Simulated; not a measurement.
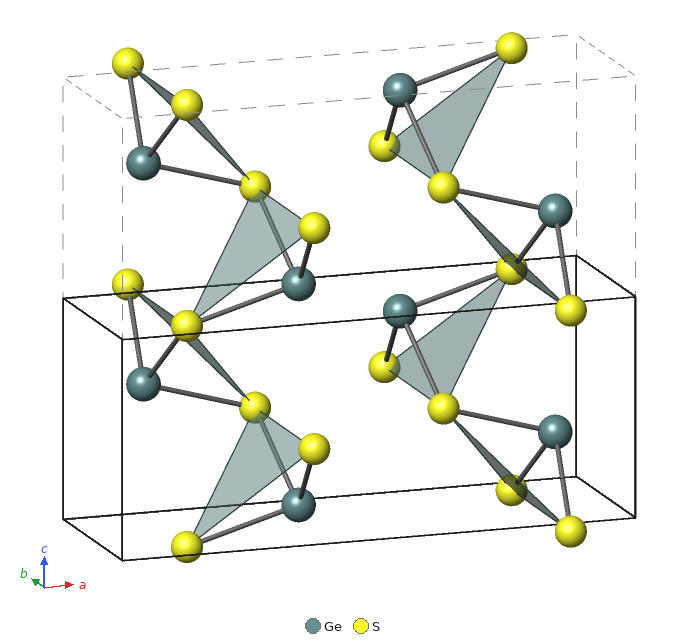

View slightly off an axis, drawn as a polyhedral model. The drawing covers 1×1×2 cells, and the solid lines enclose one conventional unit cell. A few atoms beyond the faces are included. Cell: a = 10.781 Å, b = 3.603 Å, c = 4.523 Å, α = 90.00°, β = 90.00°, γ = 90.00°.

What can be read from this drawing?

This is GeS. It belongs to space group Pnma (No. 62) and has a primitive orthorhombic lattice. Cell content 4 Ge, 4 S; Z = 4. Each Ge has three S in a trigonal pyramidal arrangement at about 2.4 Å. Around each S lie three Ge in a trigonal pyramidal arrangement at about 2.4 Å. The contacts within bonding distance build GeS layers parallel to (100).

The structure was taken from a structure listed in the Materials Project. Earlier steps of the study may have refined or changed the cell and positions. A calculation with the program used it as input.

Time and hardware: the run behind this (8 atoms in its input) took 1.8 min (wall time) on one thread of Arm Neoverse N1, with a peak memory of 0.88 GiB. The host was shared, so the time is rough. The program was a development build.
